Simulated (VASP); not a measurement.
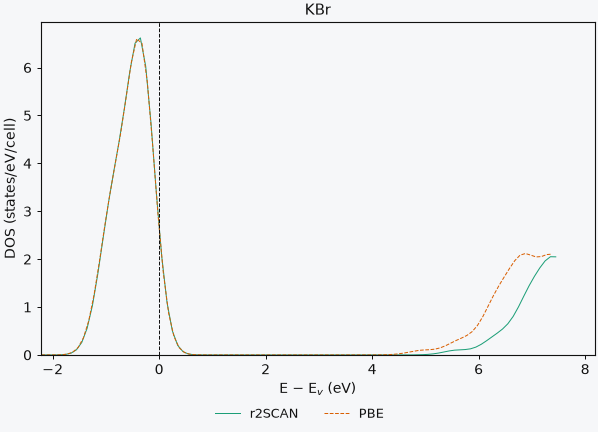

Total densities of states of rocksalt KBr, space group Fm-3m, 2 atoms in the primitive cell (cubic a = 6.560 Å), by two methods on the same cell. The DOS curves are built from the levels of the k mesh with Gaussians 0.55 eV wide, which also blur the band edges; ripples of that width can come from the mesh. Each is counted from its own valence-band top.

How do the methods compare?

Answer. r2SCAN gives a gap of 5.13 eV and PBE gives a gap of 4.48 eV.

Settings. r2SCAN: VASP PAW PBE potentials, release 64 (K_sv, Br), no spin polarisation, no spin-orbit coupling, 8×8×8 k mesh, 520 eV cutoff, Gaussian smearing of 0.03 eV (VASP 6.6.1). PBE: VASP PAW PBE potentials, release 64 (K_sv, Br), no spin polarisation, no spin-orbit coupling, 8×8×8 k mesh, 520 eV cutoff, Gaussian smearing of 0.03 eV (VASP 6.6.1).

Gaps are the smallest over all k points computed. Spin-orbit coupling is left out, which matters for Br. LDA, GGA and most meta-GGA functionals understate gaps. The cell was derived from a database entry in an earlier step, so it needn't be the measured one. r2SCAN: the PAW data sets were made with another functional.

Wall-clock times with 2 atoms in the input: PBE band structure, 77 s; r2SCAN band structure, 4.6 min. They ran on one MPI rank of Intel Xeon Platinum 8488C (Sapphire Rapids). Launch command: `mpirun -np 1 vasp_std > vasp.out`. Each time covers all that its run computed. The hosts were shared, so the times are rough.
